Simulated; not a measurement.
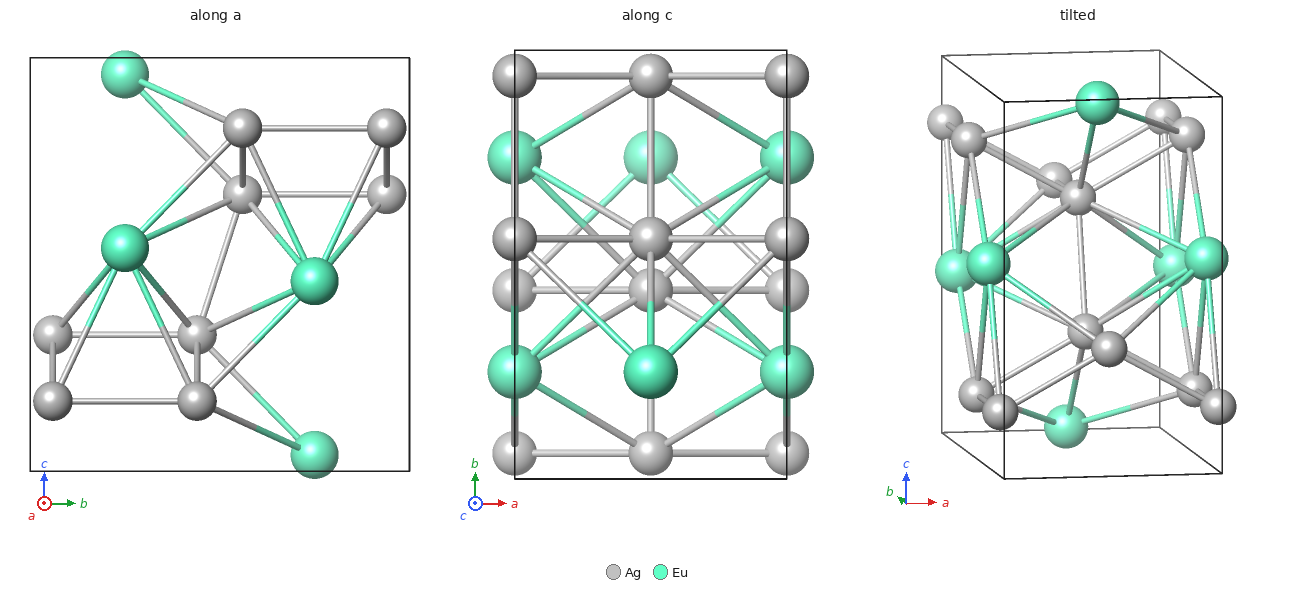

The figure gives a ball-and-stick picture of the atoms, viewed along the a axis, along the c axis and slightly off an axis. The edges of the conventional unit cell are marked.

It has the composition EuAg2. It belongs to space group Imma (No. 74) and has a body-centred orthorhombic lattice. Cell content 4 Eu, 8 Ag; Z = 4. The neighbours of Ag are six Eu and four Ag. The coordination shell of Eu holds twelve Ag. The bonds build a three-dimensional framework.

What is drawn is a structure as deposited in the Crystallography Open Database; it hasn't been relaxed. It was run through an electronic-structure code as a DFT input.

Timing: the run behind this (12 atoms in its input) took 1.7 min of wall time on 2 threads of Arm Neoverse V1, with a peak memory of 1.2 GiB. The host was shared with other jobs. The program was a development build.
